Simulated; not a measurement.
**InN: density, localisation and related maps**

Input file:

```
crystal:
  lattice:
    - [3.5794921737, 0.0, 0.0]
    - [-1.7897460868, 3.0999311551, 0.0]
    - [0.0, 0.0, 5.767916486]
  atoms:
    - { symbol: In, position: [0.3333333333, 0.6666666667, 0.0] }
    - { symbol: In, position: [0.6666666667, 0.3333333333, 0.5] }
    - { symbol: "N", position: [0.3333333333, 0.6666666667, 0.375] }
    - { symbol: "N", position: [0.6666666667, 0.3333333333, 0.875] }
kpoints:
  mp_grid: { grid: [8, 8, 4] }
scf:
  occupations: { method: fermi_dirac, width: 0.03 }
hamiltonian:
  xc: r2scan
  pseudopotentials: { kind: paw, paw: { folder: soft_1 } }
output:
  forces: true
  stress: true
  eigenvalues: true
  efg: { contact_densities: true }
  write_density: true
  write_potential: true
  elf: true
  volumetric_format: npy
```

Command:

```sh
dft run input.yaml --threads 1 --pin off --max-ram 4096MiB --backend cpu --events-out ev --progress --plain --runs-dir out
```

Below, planes, directions and counts refer to the conventional cell (a = 3.58 Å, b = 3.58 Å, c = 5.77 Å, α = 90.00°, β = 90.00°, γ = 120.00°).

Space group P6₃mc; computed pressure about −3 GPa in this cell; PAW files of the earlier set (soft_1).

Level of theory: DFT, r2SCAN, PAW with the program's earlier generated frozen-core files (soft_1), scalar-relativistic.

The density is the valence pseudo-density of a PAW calculation; it isn't the true density close to the nuclei.

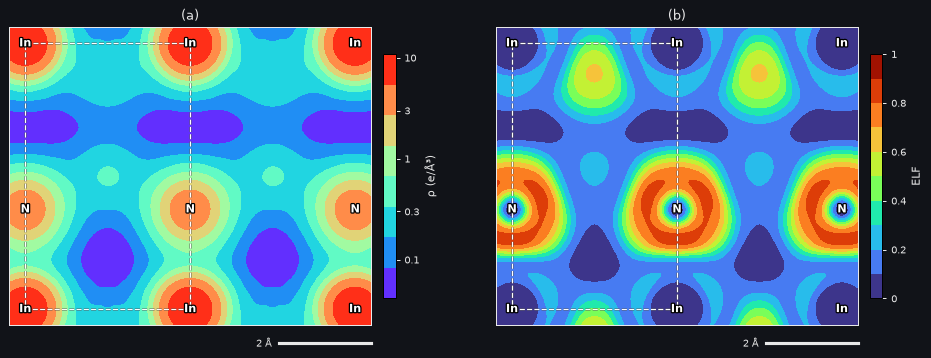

Figure 1. (a) valence charge density (pseudo); (b) ELF on the (100) plane of the conventional cell.

> Interpret the plot.

The plane passes through In and N nuclei.
In–N (2.16 Å): ρ at the midpoint is about 0.55 e/Å³; the ELF peaks at about 0.85 in the valence shell of N, 0.6 Å from its nucleus, and is about 0.25 at the midpoint; no localised pair shows between them.
Between the atoms the lowest density in this plane is 0.04 e/Å³.

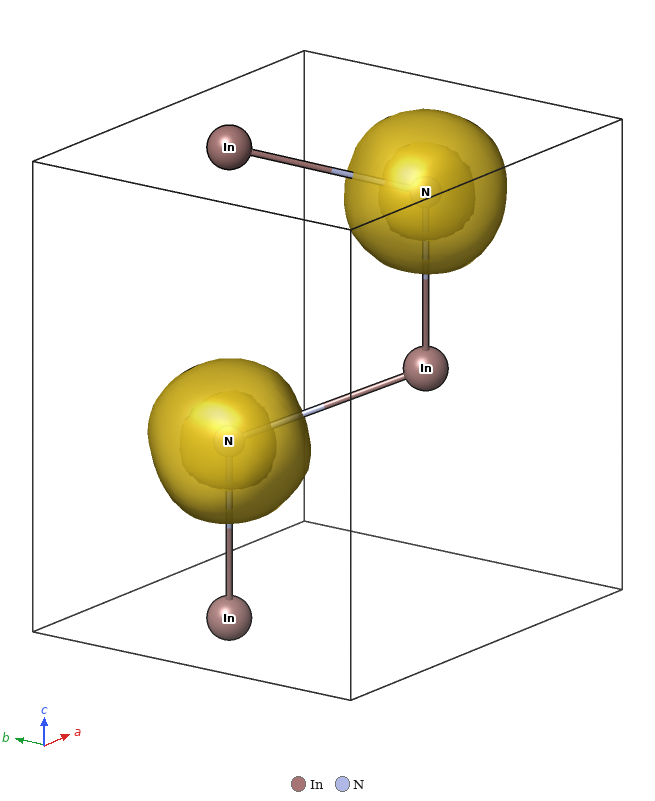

Figure 2. Isosurface of the electron localisation function at 0.75 (yellow), seen at an oblique angle. Only the valence region is drawn (cores and ρ < 0.01 e/Å³ removed). Sticks mark near contacts.

> Identify the bonds, lone pairs and shells in this picture.

The ELF exceeds this value in two regions wrapped around N (the valence shell of each), counted in one cell of 4 atoms. Any copies at cell faces, edges or corners count once.

The run behind this (4 atoms in its input) took 11 s (wall time) on one thread of AMD EPYC 7R43 (Zen 3), with a peak memory of 0.56 GiB. The host was shared with other jobs. The program was a development build.
